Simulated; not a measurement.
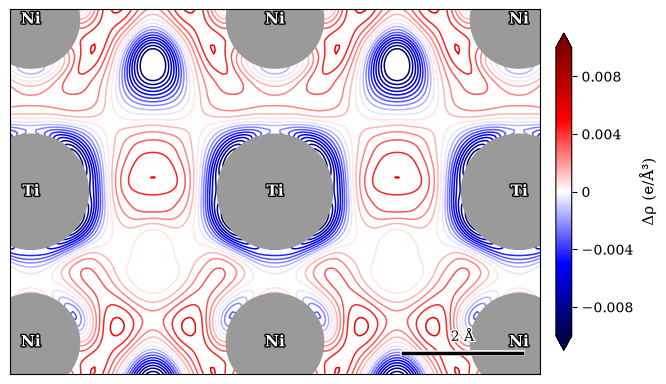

TiNi: difference of two self-consistent densities at the same geometry, ρ(r2SCAN) − ρ(PBE), on the (011) plane of the conventional cell. Grey discs cover the cores, where the PAW densities can't be compared. Cores are masked to 1.0 Å (Ti) and 0.8 Å (Ni).

Space group Pmma; computed without spin polarisation. The cell comes from a database of computed structures, not from a measurement.

Both runs: unnamed code, scalar-relativistic, plane waves and PAW, same cutoff, k-points and PAW files (made with PBE).

**What differs between the two levels of theory?**

Against PBE, and outside the masked cores, the largest gain, 0.006 e/Å³, lies 1.8 Å from a nickel nucleus and 2.0 Å from a titanium one, and the largest loss lies at the edge of the masked core of Ti. Bader charges are Ti +1.18 and Ni −1.18 e with PBE and Ti +1.31 and Ni −1.31 e with r2SCAN. Among metals such charges hang on how the charge between the atoms is shared out. At this volume the pressure is 4 GPa with PBE and 0 GPa with r2SCAN.

Of two timed runs behind this (inputs of 4 atoms), the shorter took 53 s of wall time and the longer 76 s, on one thread of Arm Neoverse V2. Launch command: `dft run input.yaml --threads 1 --pin off --max-ram 2560MiB --backend cpu --events-out ev --progress --plain --runs-dir out`. The hosts were shared, and the program was a development build.
